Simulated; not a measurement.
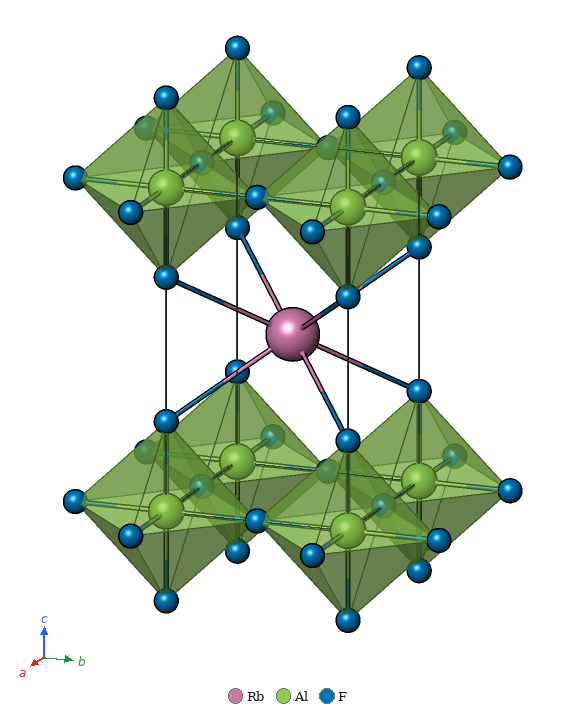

Drawn in the polyhedral manner and seen slightly off an axis. The lines enclose the conventional unit cell; boundary atoms appear with their images. A few atoms beyond the faces are included. Cell: a = 3.66 Å, b = 3.66 Å, c = 6.30 Å, α = 90.00°, β = 90.00°, γ = 90.00°.

Origin: a structure as deposited in the Crystallography Open Database, scaled to 99.9 % of the listed volume; unrelaxed. The program was used for an electronic-structure calculation on it.

Q: State composition, symmetry and coordination.

A: The formula is RbAlF₄. Symmetry: P4/mmm (No. 123), primitive tetragonal lattice. Counting shared atoms by their share gives 1 Rb, 1 Al, 4 F, or 6 atoms. Within bonding distance, the neighbour counts come to Rb 8, Al 6 and F 2 to 5 (mean 3.5).

The calculation used DFT, PAW plane waves, r2SCAN, with wavefunction cutoff 500 eV, k-grid 7×7×4, Fermi-Dirac smearing of 0.1 eV, no spin polarisation.

Q: Metal or not?

A: An insulator at this level, with a gap of 8.07 eV on the k-mesh.

Q: What does a Bader analysis give?

A: Rb +0.92 e; Al +2.65 e; F -0.89 e.

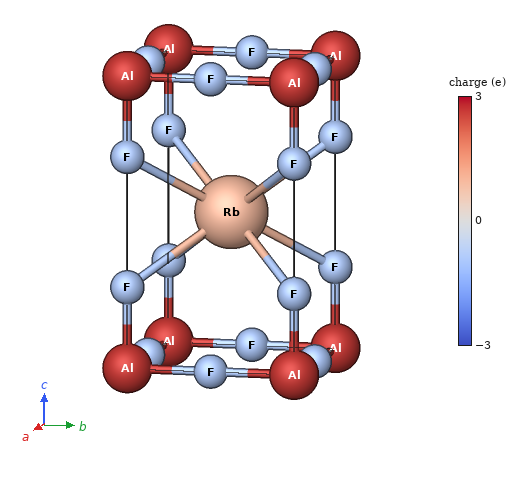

The atoms coloured by those charges. The run's cell of 6 atoms is drawn.

Q: Can this geometry be taken as optimised?

A: No. The largest force is 0.41 eV/Å, on F. The pressure is 0.6 GPa, so the cell would expand. The stress isn't hydrostatic: its largest component is 1.5 GPa in size.

Time and hardware: the run behind this (6 atoms in its input) needed 50 s on one thread (processor not recorded). The program was a development build.
